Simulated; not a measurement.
## InSb: a failed or faulty run and its cure

System: InSb (2 atoms in the cell).
Method of run A: DFT, LDA, plane waves, PAW, PAW set soft_1.

The structure derives from a Materials Project entry. Text and figures count atoms from 1; the logs count them from 0 in places.

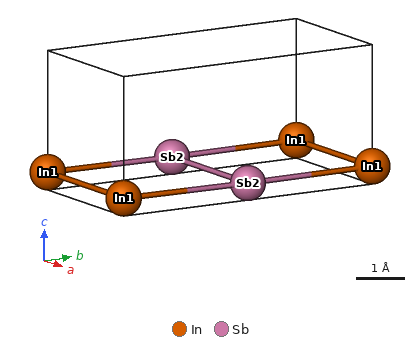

Fig. 1: The structure (ball-and-stick view of the cell of the calculation, seen at an oblique angle; atoms are numbered from 1 in the order of the input).

### Input file, run A
```yaml
crystal:
  lattice:
    - [3.0667391443, 0.0, 0.0]
    - [0.0, 6.1511120522, 0.0]
    - [0.0, 0.0, 3.0099435316]
  atoms:
    - { symbol: In, position: [0.0, 0.0, 0.1278553868] }
    - { symbol: Sb, position: [0.0, 0.5, 0.1221446132] }
basis:
  ecutwfc: 420
kpoints:
  mp_grid: { grid: [14, 8, 14] }
hamiltonian:
  xc: lda
  pseudopotentials: { kind: paw, paw: { folder: soft_1 } }
scf:
  occupations: { method: gaussian, width: 0.15 }
  max_iter: [1, 2]
output:
  forces: true
  eigenvalues: true
  stress: true
```

Launched with:
```bash
dft run input.yaml --threads 2 --pin off --max-ram 4096MiB --backend cpu --events-out ev --progress --plain --runs-dir out
```

Hardware: 2 threads of Arm Neoverse N1, 98 GiB of memory available, shared host.

### Output (run A)
```
Error: YAML parse error: error: line 18 column 13: expected string scalar
  --> <input>:18:13
   |
16 | scf:
17 |   occupations: { method: gaussian, width: 0.15 }
18 |   max_iter: [1, 2]
   |             ^ expected string scalar
19 | output:
20 |   forces: true
   |
```

Q: What went wrong, and how is the input to be mended?

A: This input holds a deliberate fault: a value of the wrong type. The program refused the input: “YAML parse error: error: line 18 column 13: expected string scalar --> <input>:18:13 | 16 | scf: 17 | occupations: { method: gaussian, width: 0.15 } 18 | max_iter: [1, 2] | ^ expected string scalar 19 | output: 20 | forces: true |”

A run of the same system that converges differs from this input as follows (lines with − go, lines with + come):
```diff
-  max_iter: [1, 2]
```

### Output, shortened to warnings, some set-up lines, iterations and results (run B)
```
Warning: [file] the record states the generating functional pbe (its physics header spells it `PBE`), which answers neither for hamiltonian.xc's functional nor for the lda family's — results may be inconsistent (PPs are generated against a specific XC)
Warning: [file] the record states the generating functional pbe (its physics header spells it `PBE`), which answers neither for hamiltonian.xc's functional nor for the lda family's — results may be inconsistent (PPs are generated against a specific XC)
Basis set: ecut = 420 eV, 1109 PW (Γ)
Symmetry: 4 space group operations
k-points: 320 of 1568 (time reversal used)
Initial density: superposition of atomic densities (chi_scale 0.1, normalization cell, long waves kept (reshape's long-wave potential 0.05 eV rms))
[...]
SCF iter   1: F=—  HF=-11793.315763 eV  |F-HF|=—  |Δ(HF+E_count)|=         —  Δρ=2.31e-2  dr2=1.58e0  ethr=3.10e-3  ⟨swp⟩=5.6  Hψ=29417  notcnv=0
SCF iter   2: F=—  HF=-11793.106952 eV  |F-HF|=—  |Δ(HF+E_count)|=   2.09e-1  Δρ=1.39e-2  dr2=6.38e-1  ethr=3.10e-3  ⟨swp⟩=2.0  Hψ=9290  notcnv=0  defer=19
SCF iter   3: F=—  HF=-11792.986337 eV  |F-HF|=—  |Δ(HF+E_count)|=   1.21e-1  Δρ=2.45e-3  dr2=6.70e-3  ethr=2.28e-3  ⟨swp⟩=2.3  Hψ=7470  notcnv=0  defer=35
SCF iter   4: F=—  HF=-11792.986779 eV  |F-HF|=—  |Δ(HF+E_count)|=   4.43e-4  Δρ=1.28e-3  dr2=1.29e-3  ethr=2.39e-5  ⟨swp⟩=2.0  Hψ=9666  notcnv=0  defer=33
SCF iter   5: F=—  HF=-11792.986697 eV  |F-HF|=—  |Δ(HF+E_count)|=   8.25e-5  Δρ=2.54e-4  dr2=1.43e-4  ethr=4.61e-6  ⟨swp⟩=2.1  Hψ=7066  notcnv=0  defer=33
SCF iter   6: F=—  HF=-11792.986681 eV  |F-HF|=—  |Δ(HF+E_count)|=   1.62e-5  Δρ=5.57e-5  dr2=2.42e-6  ethr=5.11e-7  ⟨swp⟩=2.0  Hψ=7240  notcnv=0  defer=33
SCF iter   7: F=—  HF=-11792.986680 eV  |F-HF|=—  |Δ(HF+E_count)|=   1.01e-6  Δρ=1.29e-5  dr2=1.20e-7  ethr=8.64e-9  ⟨swp⟩=2.0  Hψ=10191  notcnv=0  defer=33
SCF iter   8: F=-11792.986680 eV  HF=-11792.986680 eV  |F-HF|=1.30e-8  |Δ(HF+E_count)|=   2.28e-8  Δρ=5.05e-6  dr2=1.44e-8  ethr=3.57e-10  ⟨swp⟩=7.3  Hψ=26438  notcnv=0
SCF 1 converged in 8 iterations: F = -11792.986680 eV  dr2 = 1.44e-8
SCF converged after 8 iterations
Free energy (F): -11792.986680 eV
Harris-Foulkes:  -11792.986680 eV  (|F-HF|=1.30e-8)
Internal energy: -11792.974361 eV  (E = F + TS)
E sigma→0 (E₀):  -11792.980520 eV
Entropy (-TS):   -0.012319 eV (-6.160 meV/atom)
Fermi energy:    9.621381 eV
--- Per-component energies (eV) ---
  E_band       = -200.967258
  E_kinetic    = 382.186841
  E_local      = -2646.381625  (includes V_loc(G=0)·N_el)
  E_nonlocal   = 723.406198
  E_hartree    = 1078.392929
  E_xc         = -241.556384
  E_vxc        = -182.888943  (∫ρ·V_xc dr)
  E_paw        = -8461.763139  (= ΣΔE_a)
  E_vpaw       = -634.075524  (= ΣTr[D̂ρ^β])
  E_aug_tail   = 0.000190  (compensation charges beyond the density's cutoff)
  E_ewald      = -2628.102715
  E_core_change = 0.843345  (= ΣΔE_core)
  E_smearing   = -0.012319  (= −TS)
  E_closure    = -0.000000  (closes the sum)
  Σ components = -11792.986680   (vs F -11792.986680, Δ=0.00e0)
--- Forces (eV/Å), atoms counted from 1 ---
  atom   1  In     0.00000000     0.00000000    -0.00214230
  atom   2  Sb     0.00000000    -0.00000000     0.00214169
  max |Σ_I F_I| component: 6.16e-7 eV/Å
--- Stress (GPa, compression-positive) ---
       -2.034687      -0.000000       0.000000
       -0.000000      -2.316560      -0.000000
        0.000000      -0.000000      -1.442274
  P = ⅓ Tr σ = -1.9312 GPa (-19.312 kbar)
```

### The two runs side by side

```tsv
quantity	run A	run B
outcome	refused	converged
free energy per atom (eV)	–	−5896.4933
gap on the mesh (eV)	–	0.00
pressure (GPa)	–	−1.93
volume per atom (Å³)	–	28.39
largest force (eV/Å)	–	0.002
SCF iterations	–	8
irreducible k-points	–	320
plane waves at Γ	–	1109
```

Notes on run B: The program warns: the PAW datasets were made with another functional.
